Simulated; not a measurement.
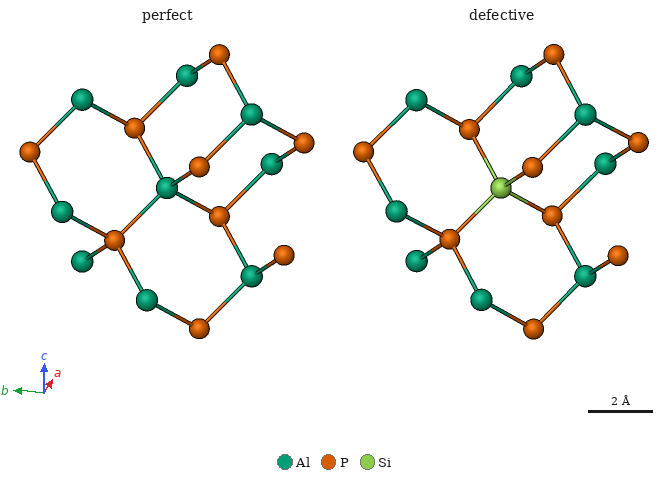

Left: perfect AlP. Right: the same region with one point defect, after relaxing the atoms in a supercell of 32 sites. The picture is a ball-and-stick view of the atoms within 5.4 Å of one point, in a slice 4.2 Å thick across the line of sight, seen from a free direction.

These are results of DFT PBE, scalar-relativistic, plane waves, PAW, not measurements. (plane-wave cutoff 420 eV; k-point mesh 2 × 2 × 2; occupations gaussian; smearing width 0.01 eV; no spin polarisation) The cell is small and the k-mesh coarse, so the numbers are rough. A uniform background neutralises the charged cell. The axes drawn are those of the host's conventional cell.

What kind of defect was made?

Answer. An aluminium atom is replaced by silicon.

The charge state of the cell is −1.

What does the relaxation do around it?

Answer. In the host the Al atom has 4 P at 2.38 Å; the Si atom ends with 4 P at 2.33 Å. Of the host's atoms, a phosphorus atom moves furthest from its site, by 0.05 Å.

Wall time of the runs with 32 atoms in the input, where recorded: PBE single point, 5.5 s; PBE relaxation, 14 s. They ran on 4 threads of Arm Neoverse V1. Each time covers all that its run computed. The machines were shared with other jobs. The program was a development build.
